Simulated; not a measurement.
System: PbI₂, space group P-3m1 (No. 164).

Starting cell:
```xyz
3
Lattice="4.5550 0.0000 0.0000 -2.2775 3.9447 0.0000 0.0000 0.0000 6.9770" Properties=species:S:1:pos:R:3 pbc="T T T"
Pb    0.0000    0.0000    0.0000
I     2.2775    1.3149    5.1281
I     0.0000    2.6298    1.8489
```

Calculation: all-electron LAPW DFT, no spin polarisation; energies at scaled volumes of the given cell, shape and fractions fixed, counted from the fit's minimum, third-order Birch-Murnaghan fit. Level: PBEsol.

```json
{"setting": "k mesh", "value": "7×7×4"}
{"setting": "occupations", "value": "Fermi–Dirac"}
{"setting": "smearing width", "value": "0.05 eV"}
{"setting": "potentials", "value": "all electron LAPW, scalar relativistic"}
{"setting": "program settings", "value": "basis error eV/atom 0.001"}
```

Describe the result: the energy against volume. The volume takes the values 39.28, 40.12, 40.95, 41.79, 42.62, 43.46, 44.30 Å³/atom.

A third-order Birch–Murnaghan fit gives V0 = 41.88 Å³/atom, B0 = 27.2 GPa and B′ = 4.8. The energy is 15.47 meV/atom at volume 39.28 Å³/atom and 10.64 meV/atom at 44.30 Å³/atom; the lowest computed point is at volume 41.79 Å³/atom (0.01 meV/atom).

```
volume (Å³/atom)  energy (meV/atom)
           39.28              15.47
           40.12               6.84
           40.95               1.81
           41.79               0.01
           42.62               1.09
           43.46               4.73
           44.30              10.64
```

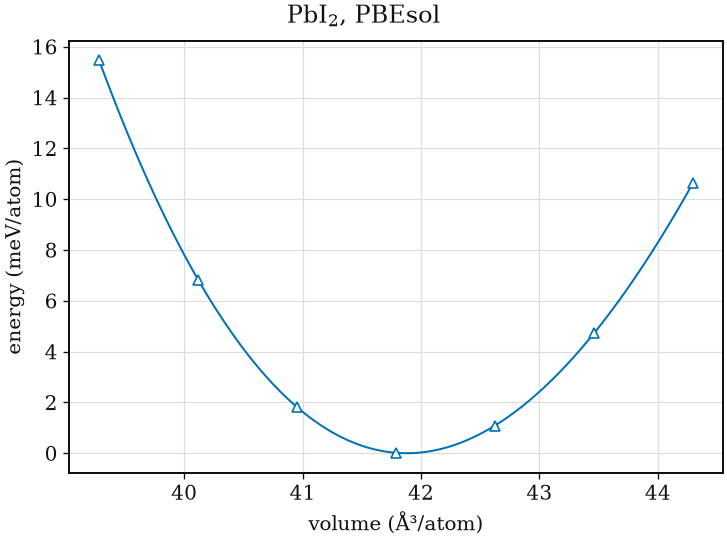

Limits of the calculation: spin-orbit coupling left out, heavy elements; shape and atomic fractions are frozen while scaling, which makes layered, chain and framework solids too stiff.

Timing: the PBEsol equation of state behind this (3 atoms in its input) needed 37 s of wall time on 2 threads of Intel Xeon 6975P-C (Granite Rapids). The host was shared, so the time is rough. The program was a development build.
